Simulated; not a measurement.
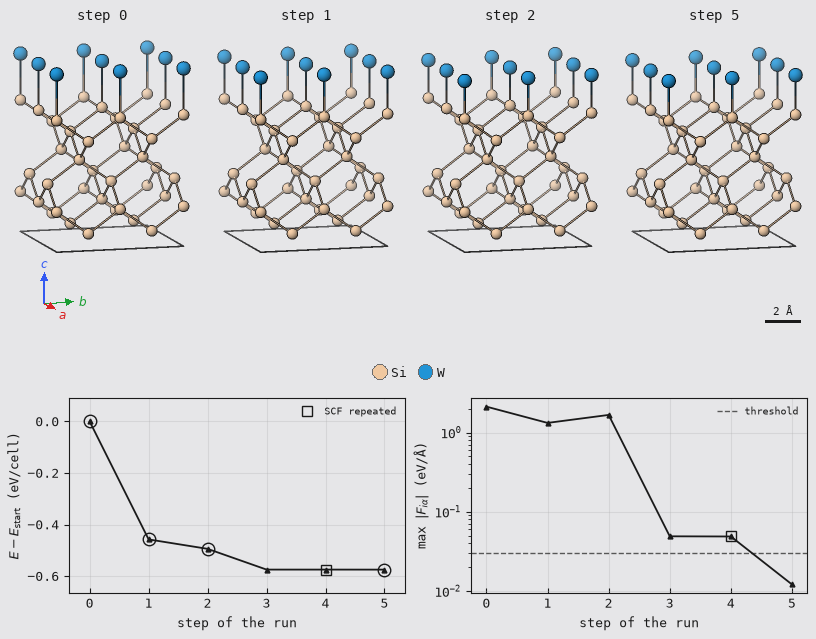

Frames of a constrained relaxation of a slab of composition Si6W (cut from the Fd-3m phase), marked on the history of the run. A ball-and-stick model of the 2 × 2 repeat of the cell, outlined in the plane, without the vacuum, seen slightly off an axis.

Case: W put at a top Si site. The slab is the (1 0 0) face of Si with W on it. 3 atoms are held fixed.

Computed with DFT PBEsol, scalar-relativistic, plane waves, PAW.

Input
```yaml
crystal:
  lattice:
    - [3.8417168269, 0.0, 0.0]
    - [0.0, 3.8417168269, 0.0]
    - [0.0, 0.0, 25.7912600493]
  atoms:
    - { symbol: Si, position: [0.0, 0.5, 0.3295690084] }
    - { symbol: Si, position: [0.0, 0.0, 0.3822322752] }
    - { symbol: Si, position: [0.5, 0.0, 0.4348955421] }
    - { symbol: Si, position: [0.5, 0.5, 0.4872505138] }
    - { symbol: Si, position: [0.0, 0.5, 0.5400001627] }
    - { symbol: Si, position: [0.0, 0.0, 0.5916358922] }
    - { symbol: W, position: [0.0, 0.0, 0.6978734313], spin: 4.0 }
basis:
  ecutwfc: 420
kpoints:
  mp_grid: { grid: [8, 8, 1] }
hamiltonian:
  xc: pbesol
scf:
  occupations: { method: gaussian, width: 0.05 }
output:
  forces: true
  eigenvalues: true
  populations: true
  write_density: true
  write_potential: true
  elf: true
  volumetric_format: npy
magnetization:
  spin_polarized: true
relax:
  adjacent_minimum: "off"
  f_tol: 0.03
  max_steps: 70
  constraints: [{ sites: [0, 1, 2] }]
efield:
  axis: 3
  dipole_correction: true
  ramp_width: 0.04
```

Run as
```bash
dft run input.yaml --threads 1 --pin off --max-ram 2560MiB --backend cpu --events-out ev --progress --plain --runs-dir out
```

**What happens along the run?**

The atom that moves furthest is W7 (0.40 Å along the normal (−c)). Largest moves by element: W 0.40 Å, Si 0.01 Å. The cell doesn't change. Some distances before and after: Si6–W7 2.740 → 2.337 Å, Si4–Si5 2.354 → 2.361 Å, Si5–Si6 2.337 → 2.332 Å. After 4 accepted moves (5 points after the start) the energy has fallen by 0.575 eV per cell of the calculation. The largest force component left free by the constraints goes from 2.1 to 0.012 eV/Å. 1 step only repeated the SCF at the same geometry. Cost: 5.3 min on 1 thread of Arm Neoverse V2 (shared host), peak memory 0.8 GiB. From step 0 to 1: W7 moves most (0.19 Å), energy −0.458 eV per cell of the calculation. From step 1 to 2: W7 moves most (0.19 Å), energy −36.6 meV per cell of the calculation. From step 2 to 5: Si6 moves most (0.11 Å), energy −80.6 meV per cell of the calculation.

Limits of the set-up: the periodic images lie only 3.8 Å apart, so the values are limited by the cell's size.
